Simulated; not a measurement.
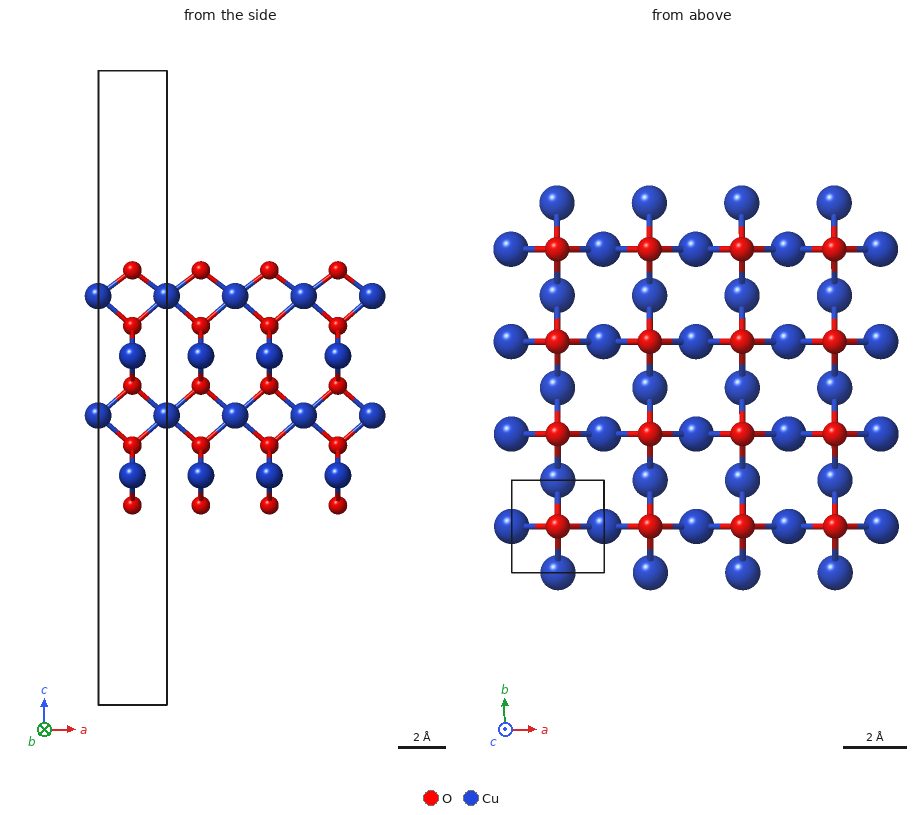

A ball-and-stick picture of a periodic slab, seen from the side and from above. The surface normal points up in side views; the box is the simulation cell. 4×4 cells are drawn in the plane, with atoms at the edges repeated.

The cell holds 4 Cu, 5 O. The slab was cut from bulk CuO (Cccm).

Which elements lie outermost on each side?

Answer. The top face ends in O, the bottom face in O. The two faces are alike.

What is the slab's thickness, atom centre to atom centre?

Answer. About 10 Å from the lowest to the highest atom, with about 17 Å of vacuum to the next image.

What layers make up the slab, from top to bottom?

Answer. Nine planes: O / Cu / O / Cu / O / Cu / O / Cu / O.

On which plane does the slab lie?

Answer. (0 0 1).

The initial geometry was a structure based on an entry of the Materials Project, from which, or from its relaxed cell, a slab was cut. The atoms were relaxed in a fixed cell with DFT PBE, scalar-relativistic, plane waves, PAW, but for four held in place.

Some atoms or directions were held in place while the rest relaxed, and force components of up to 2.2 eV/Å remain.

Run time: a run of the PBE relaxation behind this (9 atoms in its input) took 2.8 min of wall time on 2 threads of Arm Neoverse V2, with a peak memory of 0.84 GiB. Launch command: `dft run input.yaml --threads 2 --pin off --max-ram 5120MiB --backend cpu --events-out ev --progress --plain --runs-dir out`. The host was shared with other jobs. The program was a development build.
